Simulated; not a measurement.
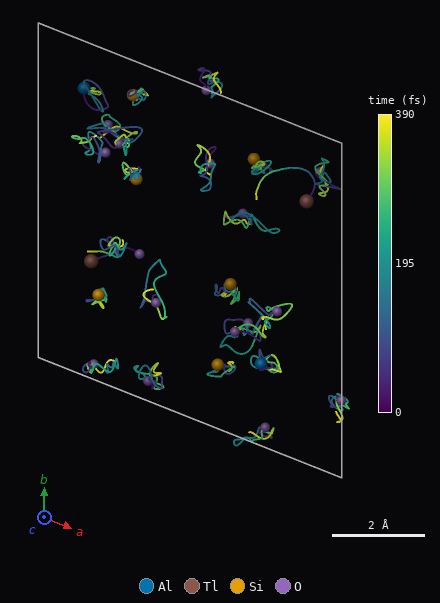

Molecular dynamics of a 26-atom cell of AlTlSi3O8, 390 fs long. It starts from the last geometry of an earlier run, with fresh velocities. Lines trace each atom's path, coloured by time; spheres stand at the starting positions. Seen along the c axis in the simulation cell.

The calculation used DFT PBE-D3(BJ), scalar-relativistic, plane waves, PAW. Settings: plane-wave cutoff 420 eV; k-point mesh 1 × 1 × 1; Fermi-Dirac smearing 0.05 eV; Nosé-Hoover thermostat (NVT); set temperature 1950 K; time step 1 fs; thermostat time 50.0 fs.

Question: Describe the motion.

Answer: Root-mean-square distances from the starting positions over the second half, with the common drift of all atoms taken out: Tl 1.13 Å, O 0.46 Å, Al 0.33 Å, Si 0.31 Å. Against the typical shortest distance between atoms in the first frame, about 1.6 Å these are large excursions, but over 390 fs one can't yet tell strong vibration from the start of diffusion. 1 of the 26 free atoms end more than three quarters of that spacing from the start. Over the second half the temperature averages 1834 K (spread ±231 K). The potential energy in the second half lies on average 64.4 meV per atom above the first frame. The conserved quantity stays between −0.33 and 0.58 meV per atom of its start. A straight-line fit has a slope that amounts to −0.16 meV per atom over 390 fs (under 0.1 % of the mean kinetic energy), and the ripple about it is 0.4 % of the kinetic energy's fluctuation. With a drift under 2 % and a ripple under 7 %, the integration is accurate.

Cost: 11 min on 1 thread of Intel(R) Xeon(R) 6975P-C (Granite Rapids) (shared host), peak memory 0.65 GiB.
